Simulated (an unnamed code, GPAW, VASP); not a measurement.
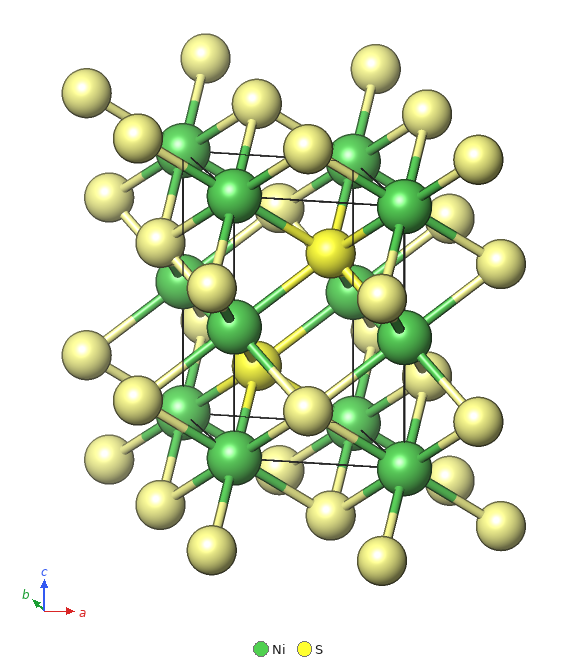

NiS, nickel arsenide (NiAs) type, space group P6₃/mmc (No. 194), a = 3.425 Å, b = 3.425 Å, c = 5.340 Å, α = 90.00°, β = 90.00°, γ = 120.00° (13.56 Å³/atom). A ball-and-stick rendering, viewed slightly off an axis. Thin lines show the conventional unit cell, with boundary atoms drawn in all their periodic places. The bonded neighbours beyond the faces are included, in fainter colours. The cell is a structure as deposited in the Crystallography Open Database.

The cell was scaled uniformly, at fixed shape and fractional positions, in three programs or potential sets. Alike in all runs: functional PBE; k mesh 9 × 9 × 5 on the run's cell of 4 atoms; occupations fermi-dirac, width 0.05 eV; collinear spin, ferromagnetic start; no spin-orbit coupling.

Energies from unnamed-code LAPW (all-electron):

| volume (Å³/atom) | E − E(lowest point) (meV/atom) |
| --- | --- |
| 12.749 | 14.19 |
| 13.020 | 4.36 |
| 13.291 | 0.00 |
| 13.562 | 0.51 |
| 13.834 | 5.37 |
| 14.105 | 14.09 |
| 14.376 | 26.26 |

Question: Fit a third-order Birch-Murnaghan equation of state to these points.

Answer: V0 = 13.40 Å³/atom, B0 = 136 GPa and B0′ = 4.7. V0 lies 1.2 % below the volume of the cell as given.

The same fit in all programs:

| program | V0 (Å³/atom) | B0 (GPa) | B0′ |
| --- | --- | --- | --- |
| unnamed-code LAPW (all-electron) | 13.40 | 136 | 4.7 |
| VASP (PBE potentials, release 64 Ni, S) | 13.40 | 135 | 4.7 |
| GPAW (PAW data 1.2.1) | ? | ? | ? |

Question: What does GPAW (PAW data 1.2.1) give?

Answer: V0 = 13.52 Å³/atom, B0 = 138 GPa and B0′ = 4.7. The other rows span 13.40 to 13.40 Å³/atom and 135 to 136 GPa.

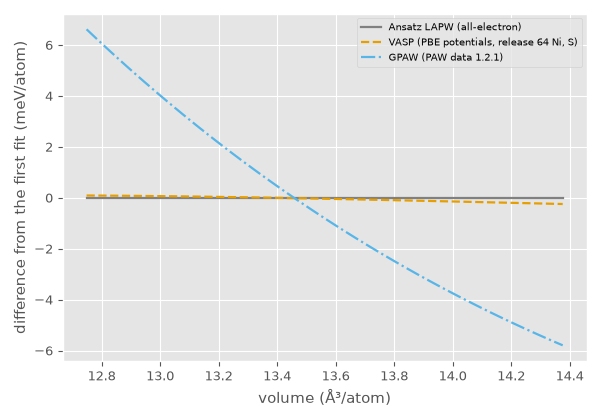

Each fitted curve, counted from its own minimum, less that of unnamed-code LAPW (all-electron). With one functional throughout, the spread comes from potentials, basis sets and numerical settings; B0′ is uncertain by a few tenths over so narrow a range. Each run keeps the magnetic state that it reached from a ferromagnetic start.

Caveat: the cell was scaled at fixed shape and fractional positions, which overstates the stiffness of a crystal with free parameters, most of all of layers and chains.

How long it took:

- unnamed code: 228 s of wall time on 4 threads of an Intel Xeon at 2.5 GHz (Skylake/Cascade Lake).
- VASP: on 1 core of an Intel Xeon Platinum 8488C (Sapphire Rapids), started by `mpirun -np 1 vasp_std > vasp.out`.
- GPAW: on 1 thread of an Arm Neoverse V2, started by `OMP_NUM_THREADS=1 python run.py`.

A single run on a host shared with other jobs, which can slow it, covers the whole scan over volumes. The unnamed code was a development build.
